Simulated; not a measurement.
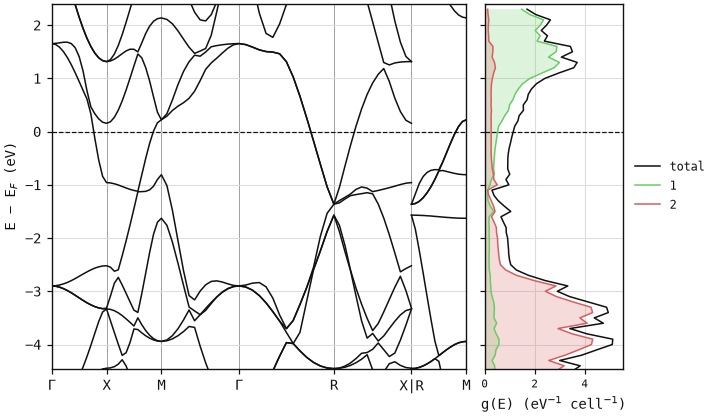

Band structure and density of states. Energies are counted from the Fermi level. The partial curves are projected on Löwdin-orthogonalised atomic shells.

The material is ScPt, space group Pm-3m, 2 atoms in the cell.

Method: DFT r2SCAN, scalar-relativistic, plane waves, PAW, no spin polarisation, 14×14×14 k mesh, Gaussian smearing of 0.1 eV.

> The numbered curves are projections. Which is which? The candidates: Pt 5d, Sc 3d.

1 is Sc 3d; 2 is Pt 5d.

> Is there a gap at the Fermi level?

A metal: 2 bands cross the Fermi level along this path.

Spin-orbit coupling is left out, which matters for Pt.

Run time: the r2SCAN single point behind this (2 atoms in its input) took 32 s of wall time on one thread (processor not recorded). The program was a development build.
